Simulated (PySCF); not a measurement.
# CHF3 (trifluoromethane) at SVWN5/def2-SVPD

What is the energy change on altering one bond length of CHF3 (trifluoromethane) at SVWN5/def2-SVPD? 

The results are computed with PySCF 2.14.0.

1 further run of the same task is left out (set aside as unsound or not needed).

**What was measured.**

From NIST CCCBDB, for the gas: dipole moment 1.65 D.

The results are compared with them further down.

**1. The system as given**

CHF3 has 5 atoms, charge 0, and is taken as a singlet. As SMILES, `FC(F)F`. Geometry: relaxed at PBE0-D4/def2-TZVP.

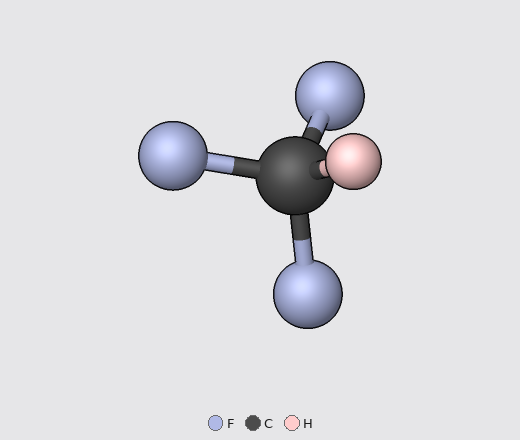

The structure, seen from a chosen angle (fluorine light blue, carbon dark grey, hydrogen pink).

**2. The energy at SVWN5/def2-SVPD**

The input, run.py:

```python
# FC(F)F
from pyscf import gto, dft

mol = gto.M(
    atom='''
F       -0.668650      -0.329700       1.079190
C        0.019500       0.056360       0.006820
F        1.047350      -0.773770      -0.157470
F       -0.772570      -0.035090      -1.059420
H        0.374370       1.082210       0.130870
''',
    basis='def2-svpd',
    verbose=3,
    max_memory=1860,
    charge=0,
)

calc0 = dft.RKS(mol, xc='svwn')
calc0.grids.level = 5
calc0.conv_tol = 1e-10
calc0.kernel()
if not calc0.converged:
    calc0 = calc0.newton().run(calc0.mo_coeff, calc0.mo_occ)

etot = calc0.e_tot
print(f'total energy: {etot:.8f} hartree')
```

Run with:

```console
OMP_NUM_THREADS=1 python run.py
```

Output:

```text
converged SCF energy = -335.774773286417
total energy: -335.77477329 hartree
```

Wall time 8.7 s (1 thread of Arm Neoverse V1, shared host); peak memory 0.31 GiB.

**3. The distorted shape, same level**

The input, job.py:

```python
from pyscf import gto, dft

system = gto.M(
    atom=[
    ('F', (-1.094483, -1.560688, 0.930334)),
    ('C', (-0.406333, -1.174628, -0.142036)),
    ('F', (0.621517, -2.004758, -0.306326)),
    ('F', (-1.198403, -1.266078, -1.208276)),
    ('H', (0.374370, 1.082210, 0.130870)),
],
    verbose=4,
    charge=0,
    max_memory=1860,
    basis='def2-svpd',
)

mf = dft.RKS(system, xc='svwn')
mf.grids.level = 5
mf.conv_tol = 1e-10
mf.kernel()
if not mf.converged:
    mf = mf.newton().run(mf.mo_coeff, mf.mo_occ)

e_tot = mf.e_tot
print('E(%s) = %.9f' % ('SVWN5', e_tot))
```

Run with:

```console
OMP_NUM_THREADS=1 python job.py
```

Output:

```text
PySCF version 2.14.0

[INPUT] num. atoms = 5
[INPUT] num. electrons = 34
[INPUT] charge = 0
[INPUT] spin (= nelec alpha-beta = 2S) = 0
[INPUT] symmetry False subgroup None
[INPUT] Mole.unit = angstrom
[INPUT] Symbol           X                Y                Z      unit          X                Y                Z       unit  Magmom
[INPUT]  1 F     -1.094483000000  -1.560688000000   0.930334000000 AA   -2.068273117992  -2.949272885895   1.758076464371 Bohr   0.0
[INPUT]  2 C     -0.406333000000  -1.174628000000  -0.142036000000 AA   -0.767858085373  -2.219725218246  -0.268409139829 Bohr   0.0
[INPUT]  3 F      0.621517000000  -2.004758000000  -0.306326000000 AA    1.174496911761  -3.788443566031  -0.578872244834 Bohr   0.0
[INPUT]  4 F     -1.198403000000  -1.266078000000  -1.208276000000 AA   -2.264653456857  -2.392540672337  -2.283310722885 Bohr   0.0
[INPUT]  5 H      0.374370000000   1.082210000000   0.130870000000 AA    0.707456769253   2.045080509266   0.247308457922 Bohr   0.0

nuclear repulsion = 129.774981746213
number of shells = 39
number of NR pGTOs = 139
number of NR cGTOs = 97
basis = def2-svpd
ecp = {}

******** <class 'pyscf.dft.rks.RKS'> ********
method = RKS
initial guess = minao
damping factor = 0
level_shift factor = 0
DIIS = <class 'pyscf.scf.diis.CDIIS'>
diis_start_cycle = 1
diis_space = 8
diis_damp = 0
SCF conv_tol = 1e-10
SCF conv_tol_grad = None
SCF max_cycles = 50
direct_scf = True
direct_scf_tol = 1e-13
XC library pyscf.dft.libxc version 7.0.0
    S. Lehtola, C. Steigemann, M. J.T. Oliveira, and M. A.L. Marques.,  SoftwareX 7, 1–5 (2018)
XC functionals = svwn
    P. A. M. Dirac.,  Math. Proc. Cambridge Philos. Soc. 26, 376 (1930)
    F. Bloch.,  Z. Phys. 57, 545 (1929)
    S. H. Vosko, L. Wilk, and M. Nusair.,  Can. J. Phys. 58, 1200 (1980)
radial grids:
    Treutler-Ahlrichs [JCP 102, 346 (1995); DOI:10.1063/1.469408] (M4) radial grids

becke partition: Becke, JCP 88, 2547 (1988); DOI:10.1063/1.454033
pruning grids: <function nwchem_prune>
grids dens level: 5
symmetrized grids: False
atomic radii adjust function: <function treutler_atomic_radii_adjust>
small_rho_cutoff = 0
Set gradient conv threshold to 1e-05
Initial guess from minao.
tot grids = 198152
init E= -336.040313383672
  HOMO = -0.232191611185082  LUMO = -0.134610988432994  gap/eV = 2.65530
cycle= 1 E= -335.507026555908  delta_E= 0.533  |g|= 0.741  |ddm|= 2.38
  HOMO = -0.311189676461241  LUMO = -0.220949300978113  gap/eV = 2.45557
cycle= 2 E= -334.943298557613  delta_E= 0.564  |g|= 1.76  |ddm|=  1.9
  HOMO = -0.283620595462652  LUMO = -0.174376472045602  gap/eV = 2.97268
cycle= 3 E= -335.480589470718  delta_E= -0.537  |g|= 0.473  |ddm|= 1.89
  HOMO = -0.268613173977698  LUMO = -0.183268269238838  gap/eV = 2.32235
cycle= 4 E= -335.610018962764  delta_E= -0.129  |g|= 0.053  |ddm|=  0.8
  HOMO = -0.267271769197169  LUMO = -0.183287582397425  gap/eV = 2.28533
cycle= 5 E= -335.610696931638  delta_E= -0.000678  |g|= 0.0235  |ddm|= 0.0389
  HOMO = -0.267930268968076  LUMO = -0.183873366942303  gap/eV = 2.28730
cycle= 6 E= -335.610957165122  delta_E= -0.00026  |g|= 0.00571  |ddm|= 0.0266
  HOMO = -0.267838851953236  LUMO = -0.183767410201086  gap/eV = 2.28770
cycle= 7 E= -335.610957138976  delta_E= 2.61e-08  |g|= 0.00486  |ddm|= 0.00213
  HOMO = -0.26792546722101  LUMO = -0.183857358771135  gap/eV = 2.28761
cycle= 8 E= -335.610970085142  delta_E= -1.29e-05  |g|= 0.000483  |ddm|= 0.00683
  HOMO = -0.267943877789425  LUMO = -0.183883236453397  gap/eV = 2.28741
cycle= 9 E= -335.610970221358  delta_E= -1.36e-07  |g|= 0.000122  |ddm|= 0.000909
  HOMO = -0.267942749880427  LUMO = -0.183882383310601  gap/eV = 2.28740
cycle= 10 E= -335.610970225101  delta_E= -3.74e-09  |g|= 4.35e-05  |ddm|= 0.000104
  HOMO = -0.267942005740931  LUMO = -0.183881650169397  gap/eV = 2.28740
cycle= 11 E= -335.610970225539  delta_E= -4.39e-10  |g|= 1.53e-05  |ddm|= 6.62e-05
  HOMO = -0.267942487382678  LUMO = -0.18388209046496  gap/eV = 2.28740
cycle= 12 E= -335.610970225658  delta_E= -1.18e-10  |g|= 4.89e-07  |ddm|= 2.26e-05
  HOMO = -0.267942453755954  LUMO = -0.183882050415585  gap/eV = 2.28740
cycle= 13 E= -335.61097022566  delta_E= -1.93e-12  |g|= 5.17e-08  |ddm|= 5.49e-07
  HOMO = -0.267942456093486  LUMO = -0.183882053735207  gap/eV = 2.28740
Extra cycle  E= -335.610970225658  delta_E= 1.08e-12  |g|= 1.52e-07  |ddm|= 2.3e-07
converged SCF energy = -335.610970225658
E(SVWN5) = -335.610970226
```

Wall time 11 s (1 thread of Arm Neoverse V1, shared host); peak memory 0.31 GiB.

**4. Summary of results**

At SVWN5/def2-SVPD:

| quantity | value |
| --- | --- |
| first shape: total energy | -335.77477 Eh |
| first shape: dipole moment | 1.55 D |
| first shape: HOMO energy | -9.77 eV |
| first shape: LUMO energy | 0.17 eV |
| first shape: HOMO–LUMO gap | 9.94 eV |
| distorted shape: total energy | -335.61097 Eh |
| distorted shape: dipole moment | 0.47 D |
| distorted shape: HOMO energy | -7.29 eV |
| distorted shape: LUMO energy | -5.00 eV |
| distorted shape: HOMO–LUMO gap | 2.29 eV |
| energy change with the C2–H5 bond stretched from 1.093 to 2.404 Å | 4.457 eV |

**Reading.** One bond (distorted shape) is far stretched, which a spin-restricted single reference describes badly; a broken-symmetry solution may lie lower. With the C2–H5 bond stretched from 1.093 to 2.404 Å the energy rises by 4.46 eV (430 kJ/mol). The first shape isn't relaxed at this level, so the change isn't measured from a minimum. A restricted reference can't describe the breaking bond well at this length. Mulliken charges (first shape) run from -0.29 on F1 to +1.12 on C2; in a basis this large or diffuse they mean little. The measured dipole moment is 1.65 D (NIST CCCBDB); the computed value is 0.10 D (6 %) too low.
